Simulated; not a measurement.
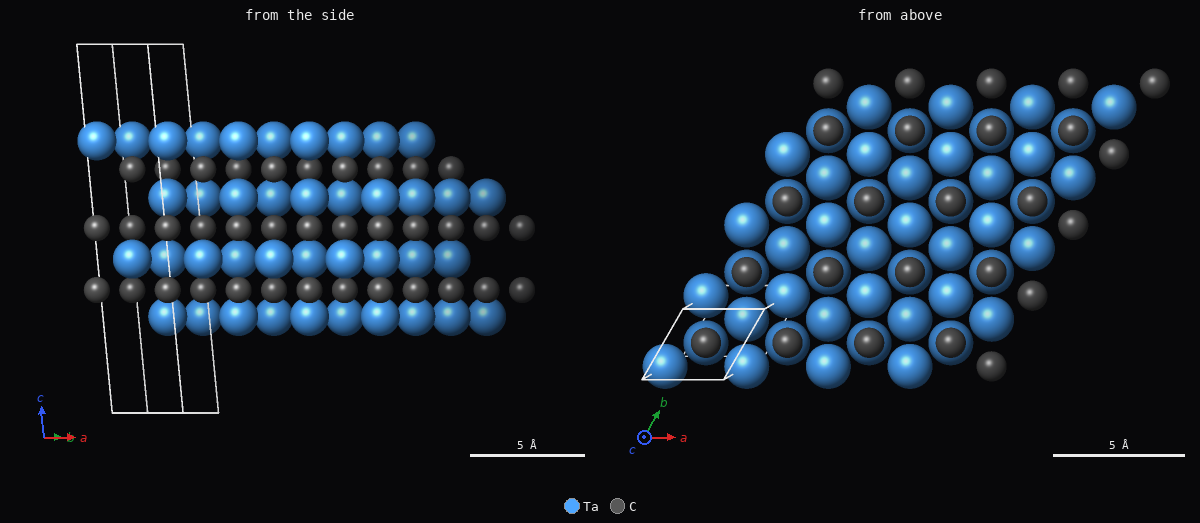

A spheres-only picture of a periodic slab, seen from the side and from above. The surface normal points up in side views; the box is the simulation cell. 4×4 cells are drawn in the plane, with atoms at the edges repeated.

The cell holds 4 Ta, 3 C.

Q: How is each face terminated?

A: The top face ends in Ta, the bottom face in Ta. The two faces are alike.

Q: How far apart are the outermost atoms along the normal?

A: About 8 Å from the lowest to the highest atom, with about 8 Å of vacuum to the next image.

Q: What is the stacking of atomic planes, top to bottom?

A: Seven planes: Ta / C / Ta / C / Ta / C / Ta.

The model was built from a structure listed in the Materials Project. The crystal was then opened or pressed together across a cut. It was the input of a calculation with the program.

At this level of theory the run's own cell isn't at rest (forces up to 0.8 eV/Å), so its distances can differ from those at equilibrium, the more so the softer the solid.

The r2SCAN single point behind this (7 atoms in its input) took 56 s on 2 threads of Intel Xeon 6975P-C (Granite Rapids), with a peak memory of 1.4 GiB. The host was shared, and the program was a development build.
